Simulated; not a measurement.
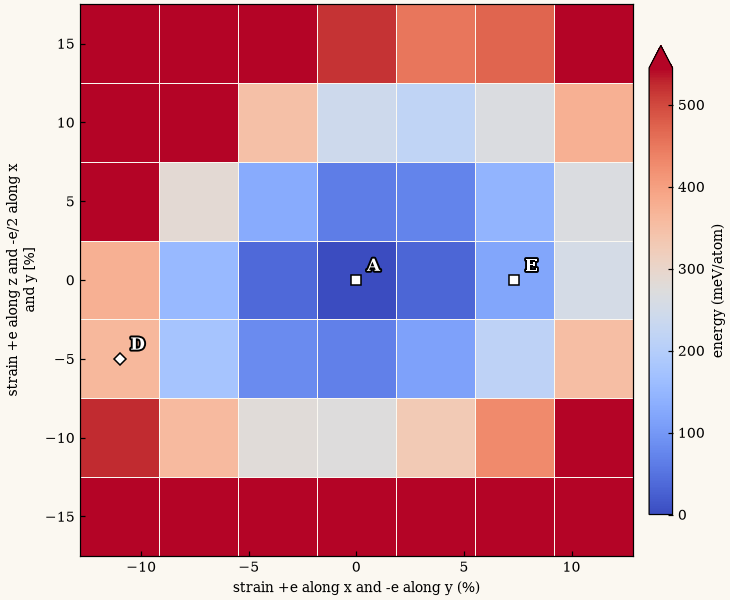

BN (Fmm2, No. 42; 2 atoms in the cell). The energy is mapped over two homogeneous strains (x along [1 0 0], y along [0 1 0], z along [0 0 1] of the conventional cell). First axis: strain +e along x and -e along y. Second axis: strain +e along z and -e/2 along x and y. Relaxed at each point: the atoms inside the fixed cell. The grid has 7 × 7 points. Points are written as (first, second). Energies: meV/atom, counted from the lowest grid point. The band gap closes in part of the range. The D3 coefficients switch with the coordination numbers inside this range, which puts artificial structure into the map. Theory: DFT PBE+D3(BJ), scalar-relativistic, plane waves, PAW. Settings: cutoff 520 eV, k-mesh 12×12×12, gaussian smearing 0.05 eV, no spin polarisation.

The picture shows one coloured cell a grid point, one colour for all values above the top of the scale, lettered points.

**Is D the lowest point of the computed grid?**

No. D lies 364 meV/atom above the lowest grid point, which is at (0.0 %, 0 %).

**Rank the lettered points by energy, lowest first.**

A (0 meV/atom), E (121 meV/atom), D (364 meV/atom).

PAW datasets: the set soft_1.

Time and hardware: the run behind this (2 atoms in its input) took 10 min (wall time) on one thread of AMD EPYC 9R45 (Zen 5). Command: `dft run input.yaml --threads 1 --pin off --max-ram 2048MiB --backend cpu --events-out ev --progress --plain --runs-dir out`. The host was shared, so the time is rough. The program was a development build.
